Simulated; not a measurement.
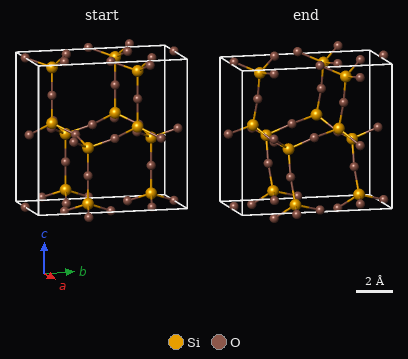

The structure of solid SiO₂ (set up in C222_1) before (left) and after (right) a relaxation, at one scale.

A ball-and-stick model of the conventional cell (2 times the calculation's cell), seen slightly off an axis. Lengths and directions refer to the drawn axes.

Case: uniaxial strain along a of -3.0 %; b, c and atoms relaxed.

These are results of DFT LDA, scalar-relativistic, plane waves, PAW, not measurements. Settings: plane-wave cutoff 420 eV; k-point mesh 6 × 6 × 4; occupations gaussian; smearing width 0.02 eV; no spin polarisation; cell relaxed at fixed a, angles; force threshold 0.008 eV/Å; at most 40 steps.

Summarise the run.

Answer. The run was cut off at its time limit before the relaxation converged, so the last structure is only a point on the way. The largest moves relative to the cell, 0.61 Å, are those of O atoms. By element the largest moves are O 0.61 Å, Si 0.36 Å. The drawn cell changes as follows: a unchanged at 4.865 Å, b 8.751 → 8.808 Å (+0.6 %), c 8.603 → 8.318 Å (−3.3 %), γ 90.0° → 90.2°; the volume changes by −2.7 %. Near-neighbour distances that change, for instance: O–Si 1.567 → 1.607 Å, O–Si 1.593 → 1.610 Å, O–Si 1.614 → 1.602 Å. Bond angles that change, for instance: Si–O–Si 149.3° → 157.7°, Si–O–Si 147.7° → 139.3°, Si–O–Si 180.0° → 173.7°. The space group (tolerance 0.01 Å) goes from C222_1 (No. 20) to P2_1 (No. 4). Over 16 accepted moves (18 points after the start) the energy falls by 0.181 eV per cell of the calculation. The largest force component goes from 0.93 to 0.016 eV/Å. The pressure goes from 2.67 to 0.19 GPa. The line search rejected the trial step at point 7 of the run, counted from 0. At 1 point the geometry stayed and the basis and grid were re-selected for the new cell (energy shift of 13.6 meV per cell of the calculation at most each time).

The LDA cell relaxation behind this (12 atoms in its input) was stopped at its time limit after 8.3 min of wall time on 2 threads of Arm Neoverse V1, with a peak memory of 0.63 GiB. The command was `dft run input.yaml --threads 2 --pin off --max-ram 5120MiB --backend cpu --events-out ev --progress --plain --runs-dir out`. The host was shared, so the time is rough. The program was a development build.
